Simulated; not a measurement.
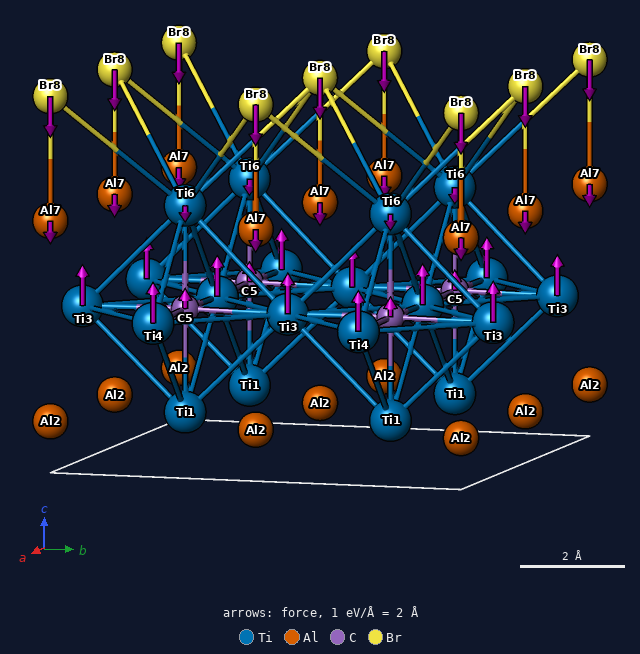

Starting geometry of a slab of composition Ti$_{4}$Al$_{2}$CBr (cut from the Pm-3m phase) with the computed forces as purple arrows. The picture is a ball-and-stick view of the 2 × 2 repeat of the cell, outlined in the plane, without the vacuum, seen slightly off an axis.

Case: Br put at a top Al site. The slab is the (1 0 0) face of Ti3AlC with Br on it. 2 atoms are held fixed.

Theory: DFT PBEsol, scalar-relativistic, plane waves, PAW. Set-up: plane-wave cutoff 420 eV; k-point mesh 7 × 7 × 1; occupations gaussian; smearing width 0.1 eV; no spin polarisation; dipole correction; atoms relaxed in a fixed cell; force threshold 0.03 eV/Å; at most 70 steps.

Is this structure relaxed? If not, where do the atoms go?

It isn't relaxed: the largest force vector, on Ti atoms, is 0.41 eV/Å. The final displacements follow the starting forces only in part (cosine between the two patterns 0.79). Br8 moves most: 0.11 Å along the normal (−c). By element the largest moves are Br 0.11 Å, Al 0.08 Å, Ti 0.03 Å. C stays in place. The cell doesn't change. Some distances before and after: Ti3–Al7 2.817 → 2.746 Å, Ti6–Br8 3.723 → 3.659 Å, Al7–Br8 2.419 → 2.384 Å, Ti3–Ti6 2.898 → 2.873 Å. The energy falls by 46.1 meV per cell of the calculation in 4 geometry steps. The largest force component goes from 0.41 to 0.0061 eV/Å.

Limits of the set-up: the cell has an odd number of electrons but was run without spin polarisation; the periodic images lie only 4.1 Å apart, so the values are limited by the cell's size.

Run time: the PBEsol relaxation behind this (8 atoms in its input) needed 2 min of wall time on one thread of Intel Xeon Platinum 8259CL (Skylake/Cascade Lake), with a peak memory of 0.64 GiB. The command was `dft run input.yaml --threads 1 --pin off --max-ram 2560MiB --backend cpu --events-out ev --progress --plain --runs-dir out`. The host was shared, so the time is rough. The program was a development build.
